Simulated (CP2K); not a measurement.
## A series of single points on ZnO

System: ZnO (P6₃mc, 4 atoms in the cell).
Method: Kohn-Sham DFT of a periodic cell, PBE, GTH-PBE with UZH-TZVP basis, no spin polarisation (CP2K 2026.2).

The 6 runs differ only in the geometry, by an even scaling of the cell at fixed fractional positions. The structure derives from an entry of the Crystallography Open Database.

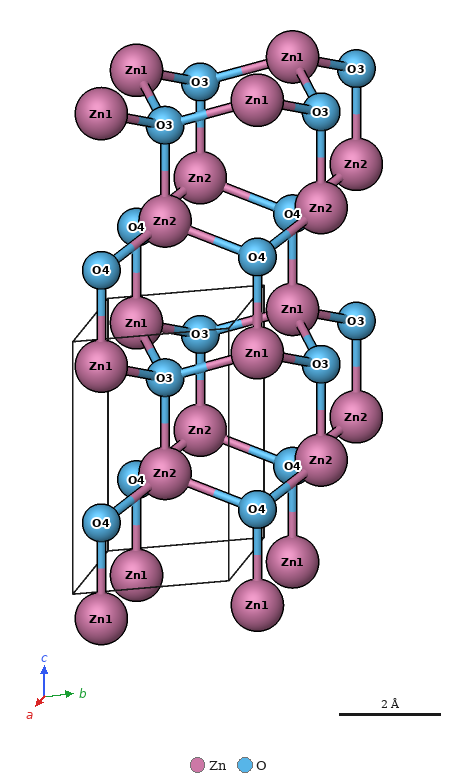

Figure 1. The structure of run 4 (ball-and-stick view of the cell of the calculation, repeated 2 × 2 × 2, seen slightly off an axis; atoms are numbered from 1 in the order of the input).

## Input of run 4
```
&GLOBAL
  PROJECT zno_eos
  RUN_TYPE ENERGY_FORCE
  PRINT_LEVEL LOW
&END GLOBAL
&FORCE_EVAL
  METHOD QS
  STRESS_TENSOR ANALYTICAL
  &DFT
    BASIS_SET_FILE_NAME BASIS_MOLOPT_UZH
    POTENTIAL_FILE_NAME POTENTIAL_UZH
    WFN_RESTART_FILE_NAME previous-RESTART.kp
    &MGRID
      CUTOFF 600
      REL_CUTOFF 60
      NGRIDS 5
    &END MGRID
    &QS
      METHOD GPW
      EPS_DEFAULT 1.0E-10
    &END QS
    &KPOINTS
      SCHEME MONKHORST-PACK 9 9 5
      GAMMA_CENTERED T
      SYMMETRY T
      SYMMETRY_BACKEND SPGLIB
    &END KPOINTS
    &SCF
      SCF_GUESS RESTART
      EPS_SCF 1.0E-6
      MAX_SCF 100
      ADDED_MOS 14
      CHOLESKY OFF
      EPS_EIGVAL 1.0E-7
      &DIAGONALIZATION ON
        ALGORITHM STANDARD
      &END DIAGONALIZATION
      &MIXING ON
        METHOD BROYDEN_MIXING
        ALPHA 0.4
        BETA 1.5
        NBUFFER 8
      &END MIXING
      &SMEAR ON
        METHOD FERMI_DIRAC
        ELECTRONIC_TEMPERATURE 580.23
      &END SMEAR
    &END SCF
    &XC
      &XC_FUNCTIONAL PBE
      &END XC_FUNCTIONAL
    &END XC
    &PRINT
      &KPOINTS ON
      &END KPOINTS
      &MULLIKEN ON
      &END MULLIKEN
      &MO ON
        ENERGIES T
        OCCUPATION_NUMBERS T
        &EACH
          QS_SCF 0
        &END EACH
        ADD_LAST NUMERIC
      &END MO
    &END PRINT
  &END DFT
  &SUBSYS
    &CELL
      A 3.2708272232 0.0000000000 0.0000000000
      B -1.6354136116 2.8326194666 0.0000000000
      C 0.0000000000 0.0000000000 5.2401848988
      PERIODIC XYZ
    &END CELL
    &COORD
      SCALED
      Zn  0.6666666667 0.3333333333 0.0000000000
      Zn  0.3333333333 0.6666666667 0.5000000000
      O   0.3333333333 0.6666666667 0.8790100000
      O   0.6666666667 0.3333333333 0.3790100000
    &END COORD
    &KIND Zn
      BASIS_SET TZVP-MOLOPT-PBE-GTH-q12
      POTENTIAL GTH-PBE-q12
    &END KIND
    &KIND O
      BASIS_SET TZVP-MOLOPT-PBE-GTH-q6
      POTENTIAL GTH-PBE-q6
    &END KIND
    &PRINT
      &ATOMIC_COORDINATES ON
      &END ATOMIC_COORDINATES
      &CELL ON
      &END CELL
      &SYMMETRY ON
      &END SYMMETRY
    &END PRINT
  &END SUBSYS
  &PRINT
    &FORCES ON
    &END FORCES
    &STRESS_TENSOR ON
    &END STRESS_TENSOR
  &END PRINT
&END FORCE_EVAL
```

Command:
```bash
OMP_NUM_THREADS=1 cp2k.psmp -i zno_eos.inp -o zno_eos.out
```

Run 3 differs from it as follows:
```diff
-      A 3.2708272232 0.0000000000 0.0000000000
-      B -1.6354136116 2.8326194666 0.0000000000
-      C 0.0000000000 0.0000000000 5.2401848988
+      A 3.2274999067 0.0000000000 0.0000000000
+      B -1.6137499533 2.7950969099 0.0000000000
+      C 0.0000000000 0.0000000000 5.1707703030
```

## Results, with one run withheld

```csv
run,volume per atom (Å³),"free energy per atom, from the lowest run given (meV)",pressure (GPa),gap on the mesh (eV)
1,11.186,59.27,17.23,0.90
2,11.424,36.76,13.16,0.86
3,11.662,?,?,?
4,12.138,2.81,3.24,0.77
5,12.376,0.00,0.59,0.74
6,12.614,0.94,−1.81,0.71
```

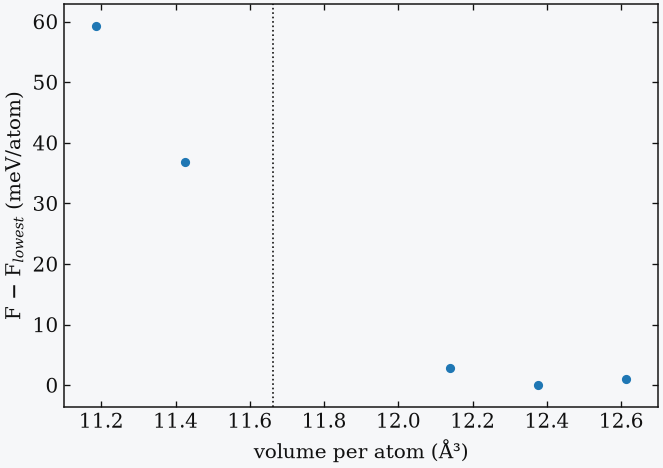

Figure 2. Free energy per atom of the runs given; the dotted line marks run 3.

What should run 3 give?

A cubic polynomial in V^(−2/3) (the Birch–Murnaghan form), fitted to the 5 runs given, misses them by at most 0.11 meV per atom. With x = V^(−2/3) − 0.19157 Å⁻², it reads F = 8.3415 + 3228.7 x + 3.2395e+05 x² + 2.1552e+06 x³ (meV per atom). At run 3 it gives 20.40 meV per atom, and the run itself gives 20.44. The slope of the fit gives a pressure −dF/dV of 9.17 GPa there, and the run prints 9.46 GPa. The two needn't agree exactly: the fit is approximate, and the printed stress carries an error of its own. The fit has its minimum at 12.435 Å³ per atom, where V d²F/dV² gives 115 GPa. Cell shape and fractional positions are held, so this is the stiffness under even scaling; the relaxed bulk modulus wasn't computed. The gap on the mesh goes, without turning, from 0.90 eV in run 1 to 0.71 eV in run 6; run 3 has 0.83 eV. These are gaps of this functional on this mesh, which can miss the band edges; they aren't the measured gap.

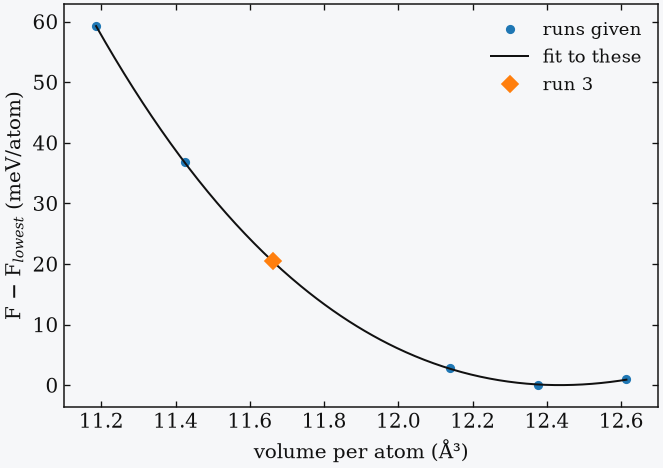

Figure 3. The fit and the withheld run.

## Some lines of the output (run 3)
```
[...]
 CELL| Volume [angstrom^3]:                                            46.646424
 CELL_REF| Volume [angstrom^3]:                                        46.646424
                        Smear method:                                FERMI_DIRAC
  Step     Update method      Time    Convergence         Total energy    Change
  Fermi energy:                                                 0.16085702021889
  Total energy:                                              -153.26758035042349
  Total energy (extrapolated to T->0):                       -153.26758030220796
 MO| E(Fermi):            0.160857 a.u.          4.377142 eV
 MO| Band gap:            0.294235 a.u.          8.006528 eV
```

Timing: 6 timed runs behind this (PBE single point; inputs of 4 atoms) took 1.8 to 3.3 min of wall time each (median 3 min), on one thread of Arm Neoverse V1. The hosts were shared with other jobs.
